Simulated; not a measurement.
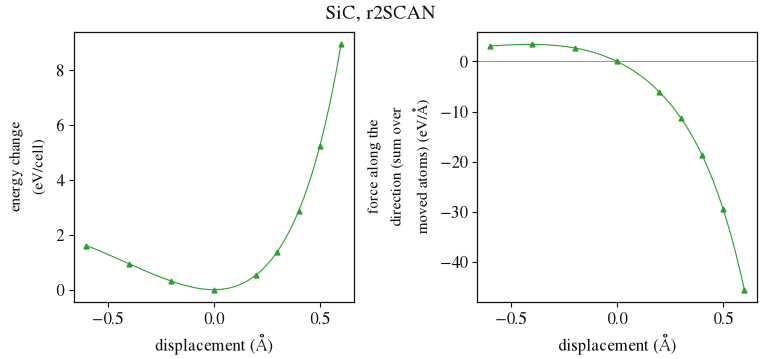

How it was computed, with an electronic-structure code: one atom of a crystal moved along a line, all else fixed, by plane-wave density functional theory with PAW datasets, free energies less that of the undisturbed cell; scalar-relativistic. Level: r2SCAN, no spin polarisation.

```tsv
setting	value
wave cutoff	500 eV
k mesh	12×12×6
occupations	Gaussian
smearing width	0.05 eV
k shift	(0, 0, 0) (mesh steps)
start	relaxed
moved atom	3
direction	(-0.8166, -0.4715, 0.333) (Cartesian unit vector)
```

Starting cell:
```yaml
crystal:
  lattice:
    - [3.07520, 0.00000, 0.00000]
    - [-1.53760, 2.66320, 0.00000]
    - [0.00000, 0.00000, 5.04817]
  atoms:
    - { symbol: Si, position: [0.33333, 0.66667, 0.00460] }
    - { symbol: Si, position: [0.66667, 0.33333, 0.50460] }
    - { symbol: C, position: [0.33333, 0.66667, 0.38040] }
    - { symbol: C, position: [0.66667, 0.33333, 0.88040] }
```

Figure. Energy change and force along the direction (sum over moved atoms) against displacement for SiC, space group P6_3mc (No. 186).

The energy rises on both sides of the starting structure, which is therefore the lowest of these points. The energy change is 1.61 eV/cell at displacement −0.6 Å and 8.94 eV/cell at 0.6 Å; the lowest computed point is at displacement 0.0 Å (0.00 eV/cell), and no other minimum shows. The force along the direction (sum over moved atoms) goes from 3.1 eV/Å at displacement −0.6 Å to −45.6 eV/Å at 0.6 Å, not monotonically, with a high of 3.4 eV/Å at −0.4 Å, and changes sign near 0.0 Å. The harmonic force constant k (E = k x²/2 near the start) is 20.6 eV/Å².

Caveats: atoms far too close at some points of the scan.

Run times: 9 of the runs behind this (r2SCAN single point; inputs of 4 atoms) needed 16 to 57 s of wall time each (median 44 s), on one thread of Intel Xeon at 2.5 GHz (Skylake/Cascade Lake). Launch command: `dft run input.yaml --threads 1 --pin off --max-ram 2560MiB --backend cpu --events-out ev --progress --plain --runs-dir out`. The hosts were shared, so the times are rough. The program was a development build.
